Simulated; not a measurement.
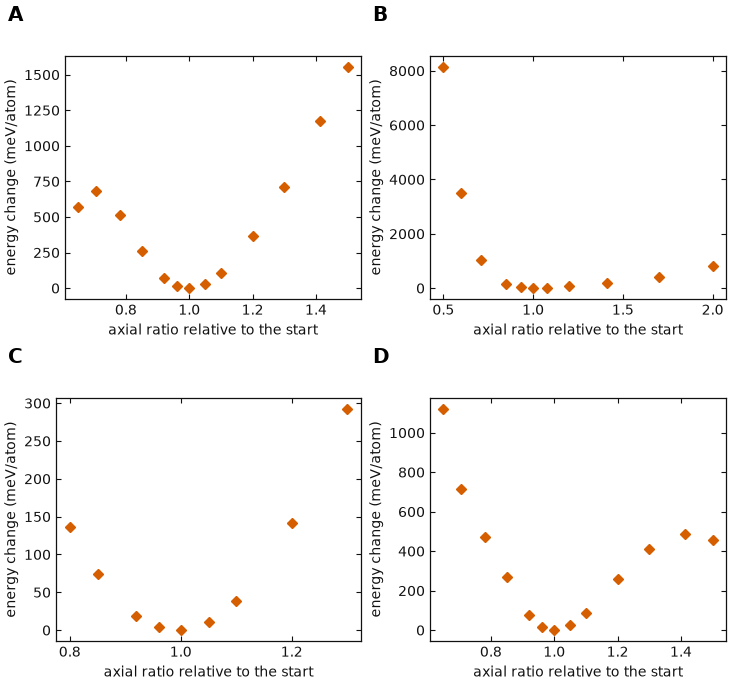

Each panel shows the energy change against relative axial ratio for one of these solids: HfO₂, Fm-3m (No. 225), 11.2 Å³/atom, path trigonal; Ir, Fm-3m (No. 225), 14.1 Å³/atom, path tetragonal; W, Im-3m (No. 229), 16.1 Å³/atom, path tetragonal; ZrS₂, P-3m1 (No. 164), 22.3 Å³/atom, path axial.

Calculation: deformation of a crystal at fixed volume, lengths along the axis scaled against those across it, fractional coordinates fixed, by plane-wave density functional theory with PAW datasets, free energies less that of the undisturbed cell, pressure positive in compression; scalar-relativistic. Level: PBE, no spin polarisation.

Match the panels to the solids.

A is Ir (energy change from 0 meV/atom to 1555 meV/atom); B is HfO₂ (energy change from 0 meV/atom to 8142 meV/atom); C is ZrS₂ (energy change from 0 meV/atom to 292 meV/atom); D is W (energy change from 0 meV/atom to 1120 meV/atom).

For HfO₂, limits of the calculation: atoms far too close at some points of the scan; gap closes along the scan on a mesh chosen for the insulator; reference crystal is not relaxed.

For Ir, limits of the calculation: reference crystal is not relaxed.

For ZrS₂, limits of the calculation: gap closes along the scan on a mesh chosen for the insulator; reference crystal is not relaxed; the atomic fractions, and in a volume scan the shape, are frozen while scaling, which makes layered, chain and framework solids too stiff.

Time and hardware: 46 of the runs behind this (PBE single point) took 1.8 to 25 s of wall time each (median 13 s), on one thread of various Arm Neoverse and Intel Xeon processors. Launch command: `dft run input.yaml --threads 1 --pin off --max-ram 2560MiB --backend cpu --events-out ev --progress --plain --runs-dir out`. The hosts were shared, so the times are rough. The program was a development build.
